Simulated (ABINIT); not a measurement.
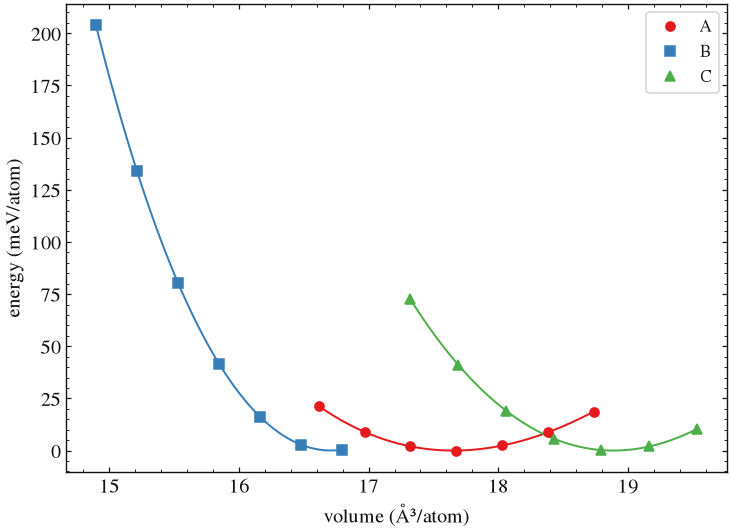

The plot gives the computed energy against volume, with one curve for each element, for Nb, Ti and W (all in space group Im-3m (No. 229)). The labels are replaced by letters.

Method: plane-wave DFT, no spin polarisation; energies at scaled volumes of the given cell, shape and fractions fixed, counted from the fit's minimum, third-order Birch-Murnaghan fit (ABINIT 10.8.3). Level: BLYP.

- occupations: Fermi–Dirac
- smearing width: 0.05 eV
- potentials: JTH PAW PBE v2.0

Question: Which letter stands for which compound?

Answer: A: Ti; B: W; C: Nb.

Keep in mind: pressures at fixed basis lie under the slope of the energies; the cutoff is too low for a sound stress, which is left out (W).

Cost: 3 timed runs behind this (BLYP equation of state) needed 39 to 42 s of wall time each, on one thread of Arm Neoverse V1. Launch command: `abinit run.abi > log 2>&1`. The hosts were shared, so the times are rough.
